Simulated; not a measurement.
# BaPd2As2 (P4/mmm): equation of state

Aim: the bulk modulus of BaPd2As2 (P4/mmm) from energies at several volumes around the relaxed one, with shape and atoms relaxed at each.

Method: DFT PBE, scalar-relativistic, plane waves, PAW.

### Step 1. The starting structure

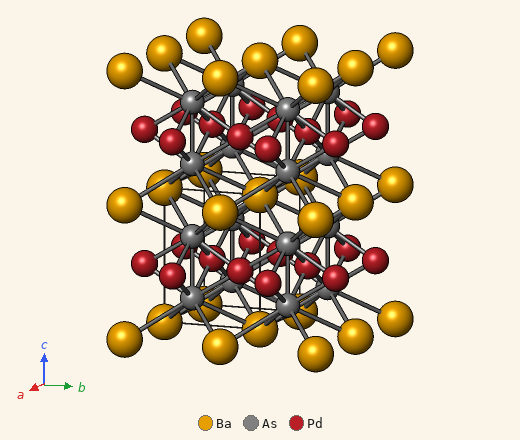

The starting structure, seen slightly off an axis (barium amber, arsenic grey, palladium red). 2×2×2 cells are drawn. Atoms on the faces are drawn again on the opposite ones.

Structure file:

```
Ba As Pd
1.0
     4.40877    0.00000    0.00000
     0.00000    4.40877    0.00000
     0.00000    0.00000    5.81754
Ba As Pd
1 2 2
Direct
  0.00000 0.00000 0.00000
  0.50000 0.50000 0.72972
  0.50000 0.50000 0.27028
  0.50000 0.00000 0.50000
  0.00000 0.50000 0.50000
```

An earlier run at PBE left this cell at 22.615 Å³/atom and -0.01 GPa (10×10×8 mesh).

Volume factors to run: 0.980, 1.020, 0.960, 1.040.

### Step 2. At 0.980 of the relaxed volume

Contents of input.yaml:

```yaml
crystal:
  lattice:
    - [4.3791792357, 0.0, 0.0]
    - [0.0, 4.3791792357, 0.0]
    - [0.0, 0.0, 5.7784978989]
  atoms:
    - { symbol: Ba, position: [0.0, 0.0, 0.0] }
    - { symbol: As, position: [0.5, 0.5, 0.7297229766] }
    - { symbol: As, position: [0.5, 0.5, 0.2702770234] }
    - { symbol: Pd, position: [0.5, 0.0, 0.5] }
    - { symbol: Pd, position: [0.0, 0.5, 0.5] }
basis:
  ecutwfc: 420
  ecutrho_ratio: 4
kpoints:
  mp_grid: { grid: [10, 10, 8] }
hamiltonian:
  xc: pbe
scf:
  occupations: { method: gaussian, width: 0.05 }
output:
  forces: true
  stress: true
  eigenvalues: true
relax:
  f_tol: 0.01
  max_steps: 40
  cell: { stress_tol: 0.1, fix: [volume] }
```

Run with:

```console
$ dft run input.yaml --threads 2 --pin off --max-ram 5120MiB --backend cpu --events-out ev --progress --plain --runs-dir out
```

Log:

```text
Warning: RAYON_NUM_THREADS=2 ignored (pool sized by the plan → 2); use --threads N
Engine: dft, aarch64-unknown-linux-gnu
Pseudopotentials: kind: paw
Pseudopotential: Ba, paw, valence charge 10, recommended cutoff 420 eV (normal), Ba.paw
Pseudopotential: As, paw, valence charge 15, recommended cutoff 420 eV (normal), As.paw
Pseudopotential: Pd, paw, valence charge 18, recommended cutoff 420 eV (normal), Pd.paw
Functional definition: PBE
  parameter kappa = 0.804
  parameter beta = 0.06672455060314922
  exchange = pbe_x(kappa = kappa, mu = beta*pi^2/3)
  correlation = pbe_c(beta = beta)
Crystal: 5 atoms, lattice volume = 110.815 Å³
Basis set: ecut = 420 eV, 2147 PW (Γ), exchange–correlation on 60×60×80 points (8 copies of the dense FFT grid, shifted against one another)
Bands: 46, of which v1, the nominal top of the filled ones, is band 38 counted from 1 (37 counted from 0)
Symmetry: 16 space group operations
Space group: P4/mmm (ITA 123), of the structure as read, at distance tolerance 4.8e-5 Å
k-points: 105 of 800
Non-local potential: Ba, projectors of the file, l = 0: 3, l = 1: 2, l = 2: 2, l = 3: 2
Non-local potential: As, projectors of the file, l = 0: 2, l = 1: 2, l = 2: 3, l = 3: 1
Non-local potential: Pd, projectors of the file, l = 0: 2, l = 1: 2, l = 2: 2, l = 3: 1
PAW form: soft (Blöchl's): semilocal exchange-correlation on the pseudo side does not see the compensation charge
PAW one-centre angular grid: Ba, 194 points (default); XC on 64 Gauss nodes
PAW one-centre angular grid: As, 590 points (default); XC on 64 Gauss nodes
PAW one-centre angular grid: Pd, 590 points (default); XC on 64 Gauss nodes
Initial density: superposition of atomic densities (neutral atoms: chi_scale 0, normalization atom), corrected by the library's trained network
Initial wavefunctions: pseudopotential atomic-orbital guess
Functional: x = pbe(κ = 0.804, μ = 0.2195149727645171), c = pbe(β = 0.06672455060314922)
SCF iter   1: F=—  HF=-29611.354835 eV  |F-HF|=—  |Δ(HF+E_count)|=         —  Δρ=6.57e-3  dr2=8.13e-2  ethr=1.77e-3  ⟨swp⟩=7.4  Hψ=19818  notcnv=0  defer=50
preconditioner: auto → Kerker (q_TF=auto, 2.562 Å⁻¹)  [metal: Δε(μ)=0.018 eV  Ē_g=8.768 eV  σ=0.050 eV  W_gap=0.20  n_scr=28 (ndim 8)  ℏωp=21.7 eV  f_vac=0.004  D(μ)=1.72/eV (n_scr^D=6)]
SCF iter   2: F=—  HF=-29611.347745 eV  |F-HF|=—  |Δ(HF+E_count)|=   7.09e-3  Δρ=3.13e-3  dr2=2.13e-2  ethr=1.07e-4  ⟨swp⟩=1.8  Hψ=6795  notcnv=0  defer=196
SCF iter   3: F=—  HF=-29611.343643 eV  |F-HF|=—  |Δ(HF+E_count)|=   4.10e-3  Δρ=9.65e-4  dr2=5.17e-3  ethr=2.80e-5  ⟨swp⟩=2.0  Hψ=7858  notcnv=0  defer=196
SCF iter   4: F=—  HF=-29611.342700 eV  |F-HF|=—  |Δ(HF+E_count)|=   9.43e-4  Δρ=4.56e-4  dr2=9.06e-4  ethr=6.80e-6  ⟨swp⟩=2.0  Hψ=5565  notcnv=0  defer=196
SCF iter   5: F=—  HF=-29611.342501 eV  |F-HF|=—  |Δ(HF+E_count)|=   1.99e-4  Δρ=1.67e-4  dr2=4.92e-5  ethr=1.19e-6  ⟨swp⟩=2.3  Hψ=7425  notcnv=0  defer=196
SCF iter   6: F=—  HF=-29611.342496 eV  |F-HF|=—  |Δ(HF+E_count)|=   4.82e-6  Δρ=9.12e-5  dr2=1.25e-5  ethr=6.47e-8  ⟨swp⟩=2.0  Hψ=8317  notcnv=0  defer=207
SCF iter   7: F=—  HF=-29611.342496 eV  |F-HF|=—  |Δ(HF+E_count)|=   1.11e-7  Δρ=2.53e-5  dr2=1.66e-6  ethr=1.64e-8  ⟨swp⟩=2.1  Hψ=7749  notcnv=0  defer=208
SCF iter   8: F=-29611.342496 eV  HF=-29611.342496 eV  |F-HF|=2.01e-8  |Δ(HF+E_count)|=   5.32e-8  Δρ=7.15e-6  dr2=8.85e-8  ethr=1.32e-10  ⟨swp⟩=10.1  Hψ=27074  notcnv=0
SCF 1 converged in 8 iterations: F = -29611.342496 eV  dr2 = 8.85e-8
relax step   1: F+E_penalty+E_count = -29611.34249625 eV  Δ(F+E_penalty+E_count) = +0.000e0 eV  max|allowed force component| = 2.091e-1 eV/Å  Δτ_max = 0.0000 Å  P = +1.672 GPa  Ω = 110.815 Å³  fix = [volume]  reactions: volume +1.672 GPa  (8 SCF iters, dr2 threshold 1.00e-7 eV, accepted)
Basis set: ecut = 420 eV, 2163 PW (Γ), exchange–correlation on 60×60×80 points (8 copies of the dense FFT grid, shifted against one another)
Initial density: handed on by an earlier stage of this run
Initial wavefunctions: those handed on with the density
iter 1 solved again at ethr=2.36e-6 eV; its pass at ethr=3.10e-3 eV (dr2=1.79e-3 eV) is discarded
SCF iter   1: F=—  HF=-29611.347816 eV  |F-HF|=—  |Δ(HF+E_count)|=         —  Δρ=1.36e-3  dr2=1.65e-3  ethr=2.36e-6  ⟨swp⟩=2.0  Hψ=22014  notcnv=0
preconditioner: auto → Kerker (q_TF=auto, 2.562 Å⁻¹)  [metal: Δε(μ)=0.003 eV  Ē_g=8.688 eV  σ=0.050 eV  W_gap=0.03  n_scr=28 (ndim 8)  ℏωp=21.7 eV  f_vac=0.004  D(μ)=3.21/eV (n_scr^D=20)]
SCF iter   2: F=—  HF=-29611.347598 eV  |F-HF|=—  |Δ(HF+E_count)|=   2.19e-4  Δρ=7.49e-4  dr2=6.92e-4  ethr=2.17e-6  ⟨swp⟩=1.4  Hψ=4929  notcnv=0
SCF iter   3: F=—  HF=-29611.347451 eV  |F-HF|=—  |Δ(HF+E_count)|=   1.47e-4  Δρ=1.46e-4  dr2=8.82e-5  ethr=9.11e-7  ⟨swp⟩=2.0  Hψ=8145  notcnv=0
SCF iter   4: F=—  HF=-29611.347434 eV  |F-HF|=—  |Δ(HF+E_count)|=   1.69e-5  Δρ=9.77e-5  dr2=2.75e-5  ethr=1.16e-7  ⟨swp⟩=2.0  Hψ=8044  notcnv=0
SCF iter   5: F=—  HF=-29611.347428 eV  |F-HF|=—  |Δ(HF+E_count)|=   5.72e-6  Δρ=2.70e-5  dr2=1.97e-6  ethr=3.62e-8  ⟨swp⟩=2.0  Hψ=6723  notcnv=0
SCF iter   6: F=-29611.347428 eV  HF=-29611.347428 eV  |F-HF|=9.39e-8  |Δ(HF+E_count)|=   2.38e-7  Δρ=9.50e-6  dr2=1.67e-7  ethr=6.58e-10  ⟨swp⟩=7.1  Hψ=22634  notcnv=0
SCF 2 converged in 6 iterations: F = -29611.347428 eV  dr2 = 1.67e-7
relax step   2: F+E_penalty+E_count = -29611.34742793 eV  Δ(F+E_penalty+E_count) = -4.932e-3 eV  max|allowed force component| = 5.640e-2 eV/Å  Δτ_max = 0.0186 Å  P = +1.122 GPa  Ω = 110.815 Å³  energy of the carried Pulay correction = -1.084e-17 eV  fix = [volume]  reactions: volume +1.122 GPa  (6 SCF iters, dr2 threshold 5.00e-7 eV, accepted)
iter 1 solved again at ethr=7.67e-7 eV; its pass at ethr=3.10e-3 eV (dr2=5.83e-4 eV) is discarded
SCF iter   1: F=—  HF=-29611.348260 eV  |F-HF|=—  |Δ(HF+E_count)|=         —  Δρ=7.53e-4  dr2=4.91e-4  ethr=7.67e-7  ⟨swp⟩=2.4  Hψ=22190  notcnv=0
preconditioner: auto → Kerker (q_TF=auto, 2.562 Å⁻¹)  [metal: Δε(μ)=0.007 eV  Ē_g=8.679 eV  σ=0.050 eV  W_gap=0.08  n_scr=28 (ndim 8)  ℏωp=21.7 eV  f_vac=0.004  D(μ)=3.28/eV (n_scr^D=28)]
SCF iter   2: F=—  HF=-29611.348193 eV  |F-HF|=—  |Δ(HF+E_count)|=   6.67e-5  Δρ=4.12e-4  dr2=2.09e-4  ethr=6.46e-7  ⟨swp⟩=1.6  Hψ=4988  notcnv=0
SCF iter   3: F=—  HF=-29611.348146 eV  |F-HF|=—  |Δ(HF+E_count)|=   4.73e-5  Δρ=8.28e-5  dr2=2.76e-5  ethr=2.75e-7  ⟨swp⟩=2.0  Hψ=8115  notcnv=0
SCF iter   4: F=—  HF=-29611.348146 eV  |F-HF|=—  |Δ(HF+E_count)|=   3.95e-7  Δρ=5.28e-5  dr2=8.06e-6  ethr=3.63e-8  ⟨swp⟩=2.0  Hψ=8137  notcnv=0
SCF iter   5: F=—  HF=-29611.348144 eV  |F-HF|=—  |Δ(HF+E_count)|=   1.78e-6  Δρ=1.72e-5  dr2=8.02e-7  ethr=1.06e-8  ⟨swp⟩=2.3  Hψ=8144  notcnv=0
SCF iter   6: F=-29611.348144 eV  HF=-29611.348144 eV  |F-HF|=5.47e-8  |Δ(HF+E_count)|=   7.98e-8  Δρ=6.94e-6  dr2=8.79e-8  ethr=2.62e-10  ⟨swp⟩=7.2  Hψ=22519  notcnv=0
SCF 3 converged in 6 iterations: F = -29611.348144 eV  dr2 = 8.79e-8
relax step   3: F+E_penalty+E_count = -29611.34814426 eV  Δ(F+E_penalty+E_count) = -7.163e-4 eV  max|allowed force component| = 1.240e-2 eV/Å  Δτ_max = 0.0084 Å  P = +0.878 GPa  Ω = 110.815 Å³  energy of the carried Pulay correction = -1.445e-17 eV  fix = [volume]  reactions: volume +0.878 GPa  (6 SCF iters, dr2 threshold 1.99e-7 eV, accepted)
[... 9 lines left out ...]
relax step   4: F+E_penalty+E_count = -29611.34818241 eV  Δ(F+E_penalty+E_count) = -3.814e-5 eV  max|allowed force component| = 1.218e-3 eV/Å  Δτ_max = 0.0023 Å  P = +0.812 GPa  Ω = 110.815 Å³  energy of the carried Pulay correction = +7.227e-18 eV  fix = [volume]  reactions: volume +0.812 GPa  (6 SCF iters, dr2 threshold 9.61e-9 eV, accepted)
Initial wavefunctions: pseudopotential atomic-orbital guess (no wavefunctions were taken with the density)
iter 1 solved again at ethr=2.62e-6 eV; its pass at ethr=3.10e-3 eV (dr2=1.99e-3 eV) is discarded
SCF iter   1: F=—  HF=-29611.348093 eV  |F-HF|=—  |Δ(HF+E_count)|=         —  Δρ=7.96e-5  dr2=1.84e-7  ethr=2.62e-6  ⟨swp⟩=2.9  Hψ=31765  notcnv=0
eigensolver tolerance schedule: the retry pair's looser diagonalisation over-reported the residual by 10832.65 of it (diagonalisation noise at an unbounded share of the residual, at the tolerance the schedule requests for it); recorded, not acted on — ethr = c·dr2/N_el stays at c = 1.0e-1
preconditioner: auto → Kerker (q_TF=auto, 2.562 Å⁻¹)  [metal: Δε(μ)=0.003 eV  Ē_g=8.681 eV  σ=0.050 eV  W_gap=0.04  n_scr=28 (ndim 8)  ℏωp=21.7 eV  f_vac=0.003  D(μ)=3.30/eV (n_scr^D=28)]
SCF iter   2: F=—  HF=-29611.348146 eV  |F-HF|=—  |Δ(HF+E_count)|=   5.32e-5  Δρ=4.03e-5  dr2=4.59e-8  ethr=2.42e-10  ⟨swp⟩=3.9  Hψ=11094  notcnv=0
SCF iter   3: F=—  HF=-29611.348162 eV  |F-HF|=—  |Δ(HF+E_count)|=   1.64e-5  Δρ=1.46e-6  dr2=1.06e-9  ethr=6.04e-11  ⟨swp⟩=2.0  Hψ=7255  notcnv=0
SCF iter   4: F=—  HF=-29611.348162 eV  |F-HF|=—  |Δ(HF+E_count)|=   1.69e-8  Δρ=3.94e-7  dr2=4.69e-10  ethr=1.40e-12  ⟨swp⟩=2.0  Hψ=7874  notcnv=0
iter 5 did not close the SCF: its close was put off for the readings that it lacked (scf_convergence_deferred on its scf_iter line)
SCF iter   5: F=-29611.348162 eV  HF=-29611.348162 eV  |F-HF|=7.28e-11  |Δ(HF+E_count)|=  7.28e-11  Δρ=1.91e-7  dr2=1.43e-10  ethr=1.00e-12  ⟨swp⟩=2.4  Hψ=8161  notcnv=0
SCF iter   6: F=-29611.348162 eV  HF=-29611.348162 eV  |F-HF|=1.46e-11  |Δ(HF+E_count)|=  1.46e-11  Δρ=9.45e-8  dr2=1.13e-11  ethr=1.00e-12  ⟨swp⟩=3.2  Hψ=18177  notcnv=0
SCF 5 converged in 6 iterations: F = -29611.348162 eV  dr2 = 1.13e-11
relax step   5: F+E_penalty+E_count = -29611.34816217 eV  Δ(F+E_penalty+E_count) = +2.024e-5 eV  max|allowed force component| = 1.221e-3 eV/Å  Δτ_max = 0.0000 Å  P = +0.812 GPa  Ω = 110.815 Å³  fix = [volume]  reactions: volume +0.812 GPa  stress off target by 4.18e-3 GPa on what of the cell is left free  SCF on the basis re-selected at this cell (its energy is not comparable with the rows above)  (6 SCF iters)
basis re-selected at this cell: Δ(F+E_penalty+E_count) = +2.024e-5 eV, ΔP = -0.000 GPa vs the last step (what re-selecting the basis moved, of the pressure what is left beyond the Pulay correction that the steps carried, after the strain that the cell walked since its last selection, with what the two solves' SCF thresholds leave and, on support functions, any second-order correction that the steps lacked; it is no measure of the basis error at this ecutwfc). This SCF's stress stands 4.18e-3 GPa from its target on what of the cell is left free (relax.cell.stress_tol is 1.00e-1 GPa) and its largest allowed force component is 1.22e-3 eV/Å (relax.f_tol is 1.00e-2 eV/Å): within both
SCF converged after 6 iterations
Free energy (F): -29611.348162 eV
Harris-Foulkes:  -29611.348162 eV  (|F-HF|=1.46e-11)
Internal energy: -29611.344038 eV  (E = F + TS)
E sigma→0 (E₀):  -29611.346100 eV
Entropy (-TS):   -0.004125 eV (-0.825 meV/atom)
Fermi energy:    12.751990 eV
--- Per-component energies (eV) ---
  E_band       = -928.086677
  E_kinetic    = 1406.260632
  E_local      = -9923.534816  (includes V_loc(G=0)·N_el)
  E_nonlocal   = -847.810990
  E_hartree    = 4695.814146
  E_xc         = -665.665217
  E_vxc        = -719.870756  (∫ρ·V_xc dr)
  E_paw        = -16399.291900  (= ΣΔE_a)
  E_vpaw       = -234.759531  (= ΣTr[D̂ρ^β])
  E_aug_tail   = 0.000436  (compensation charges beyond the density's cutoff)
  E_ewald      = -7877.116330
  E_smearing   = -0.004125  (= −TS)
  E_closure    = -0.000000  (closes the sum)
  Σ components = -29611.348162   (vs F -29611.348162, Δ=0.00e0)
--- Forces (eV/Å), atoms counted from 1 ---
  atom   1  Ba     0.00000000     0.00000000     0.00000000
  atom   2  As    -0.00000000     0.00000000     0.00122137
  atom   3  As    -0.00000000     0.00000000    -0.00122137
  atom   4  Pd    -0.00000000     0.00000000     0.00000000
  atom   5  Pd     0.00000000     0.00000000     0.00000000
  max |Σ_I F_I| component: 3.25e-19 eV/Å
--- Stress (GPa, compression-positive) ---
        0.809501       0.000000       0.000000
        0.000000       0.809501       0.000000
        0.000000       0.000000       0.815776
  P = ⅓ Tr σ = 0.8116 GPa (8.116 kbar)
--- Band table (eV; the first three rows and the last of 105) ---
  k-point 0: bands = ["-71.3484", "-71.3418", "-37.2841", "-37.2841", "-37.2021", "-37.1915", "-36.8167", "-36.8167", "-22.8985", "-22.8543", "-22.8543", "-22.8351", "-22.8351", "-22.8315", "-22.7763", "-22.7726", "-22.7717", "-22.7694", "-14.8119", "-0.1714", "-0.0089", "-0.0089", "0.0313", "3.6837", "6.6054", "8.3015", "8.3015", "9.1694", "9.3115", "10.2629", "10.3970", "10.3970", "10.7035", "10.7035", "10.8038", "11.0614", "11.9203", "14.0575", "15.1891", "15.1891", "15.2721", "16.9238", "17.0295", "17.1743", "17.4546", "17.9841"]
  k-point 1: bands = ["-71.3484", "-71.3418", "-37.2841", "-37.2841", "-37.2021", "-37.1915", "-36.8167", "-36.8167", "-22.8968", "-22.8538", "-22.8538", "-22.8356", "-22.8356", "-22.8332", "-22.7762", "-22.7727", "-22.7717", "-22.7694", "-14.8117", "-0.2850", "-0.0096", "-0.0096", "0.1965", "3.4345", "6.9296", "8.3085", "8.3085", "9.1704", "9.3560", "10.2972", "10.3872", "10.3872", "10.7324", "10.7324", "10.8578", "11.0630", "11.9203", "13.9672", "15.0582", "15.0582", "15.1574", "16.3144", "17.0050", "17.2400", "17.3950", "18.0959"]
  k-point 2: bands = ["-71.3484", "-71.3418", "-37.2841", "-37.2841", "-37.2021", "-37.1915", "-36.8167", "-36.8167", "-22.8923", "-22.8525", "-22.8525", "-22.8378", "-22.8369", "-22.8369", "-22.7761", "-22.7728", "-22.7715", "-22.7696", "-14.8112", "-0.4145", "-0.0114", "-0.0114", "0.4759", "2.9157", "7.6409", "8.3248", "8.3248", "9.1731", "9.4623", "10.3852", "10.3867", "10.3867", "10.7771", "10.7771", "11.0385", "11.0680", "11.9203", "13.7422", "14.5131", "14.8096", "14.8096", "15.7578", "16.9287", "16.9480", "17.1852", "17.6996"]
  k-point 104: bands = ["-71.3451", "-71.3451", "-37.3170", "-37.2500", "-37.1966", "-37.1966", "-36.8486", "-36.7885", "-22.8839", "-22.8527", "-22.8527", "-22.8461", "-22.8386", "-22.8386", "-22.7744", "-22.7732", "-22.7711", "-22.7701", "-14.7703", "-0.3191", "-0.3191", "0.0147", "1.4097", "1.9876", "7.3217", "7.3217", "9.3991", "9.6584", "9.8327", "9.8327", "10.3408", "10.3799", "10.3799", "10.8875", "10.8875", "11.1135", "11.4214", "12.5404", "12.5404", "13.9740", "14.6171", "17.7966", "18.6162", "18.6162", "18.9163", "18.9536"]
--- Relaxed structure (4 steps of the walk, 4 accepted, 1 SCFs on fresh bases) ---
  F+E_penalty+E_count = -29611.34816217 eV   max|allowed force component| = 1.221e-3 eV/Å   (the final SCF, on the basis selected at the relaxed cell)
  cell:  # Å, volume = 110.8155 Å³
    - [4.394657394426292, -4.389749600816645e-35, 0.0]
    - [-4.389749600816645e-35, 4.394657394426292, 0.0]
    - [0.0, 0.0, 5.737865379389729]
  atoms:
    - { symbol: Ba, position: [-6.184581261747853e-37, 4.037157212529848e-37, 0.0] }
    - { symbol: As, position: [0.5, 0.5, 0.734799919211091] }
    - { symbol: As, position: [0.5, 0.5, 0.2652000807889088] }
    - { symbol: Pd, position: [0.5, -2.8345997449677557e-37, 0.5] }
    - { symbol: Pd, position: [4.878947439823307e-36, 0.5, 0.5] }
```

It took 72 s on 2 threads of Arm Neoverse V2, shared host; peak memory 0.67 GiB.

How the relaxation went:

```csv
step,energy from step 1 (meV/atom),largest force component (eV/Å),pressure (GPa),volume (Å³/atom)
1,0.0,0.209,1.67,22.163
2,-1.0,0.056,1.12,22.163
3,-1.1,0.012,0.88,22.163
4,-1.1,0.001,0.81,22.163
5,-1.1,0.001,0.81,22.163
```

Step 1 is the start. Step 5 repeats the geometry before it on a plane-wave basis chosen anew for the final cell, which leaves the energy as it was. The run keeps the 16 symmetry operations that it found, so it can't reach a distortion that breaks them.

Read off: volume 22.163 Å³/atom, pressure 0.81 GPa, no gap.

(Part 1 of 4 ends here.)
